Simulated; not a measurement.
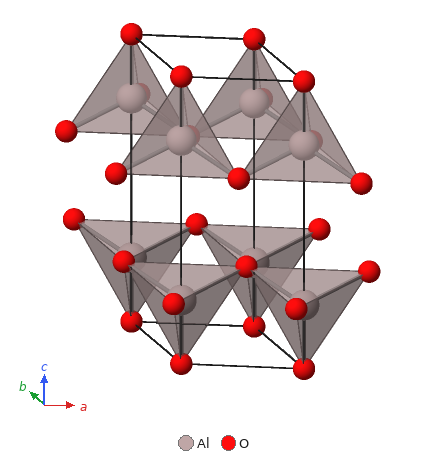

The figure gives a polyhedral picture of the atoms, viewed from a general direction. The wireframe shows the conventional unit cell. Some atoms of the next cells are drawn as well.

Al2O3, space group P-3m1 (No. 164), a = 2.78 Å, b = 2.78 Å, c = 6.97 Å, α = 90.00°, β = 90.00°, γ = 120.00°.

Theory: DFT PBEsol, scalar-relativistic, plane waves, PAW. Numerical settings: a kinetic-energy cutoff of 420 eV, a 12×12×4 k-point grid, Gaussian smearing of 0.05 eV, no spin polarisation.

Predict the gap.

Answer. An insulator at this level, with a gap of 4.07 eV on the k-mesh (the true edges may lie between mesh points, so the gap can be somewhat smaller).

How far is the cell from zero pressure?

Answer. The computed pressure is 59.8 GPa (compressed: it would expand). The stress isn't hydrostatic: its largest component is 71.2 GPa in size.

The structure was taken from a structure listed in the Materials Project. The cell was then strained or its atoms displaced on purpose. The program was used for an electronic-structure calculation on it.

At this level of theory the cell isn't at rest (compressed, at 60 GPa and forces up to 2.9 eV/Å), so its distances can differ from those at equilibrium, the more so the softer the solid.

Run time: the PBEsol single point behind this (5 atoms in its input) needed 6.1 s (wall time) on one thread of Intel Xeon at 2.5 GHz (Skylake/Cascade Lake), with a peak memory of 0.34 GiB. Launch command: `dft run input.yaml --threads 1 --pin off --max-ram 2560MiB --backend cpu --events-out ev --progress --plain --runs-dir out`. The host was shared with other jobs. The program was a development build.
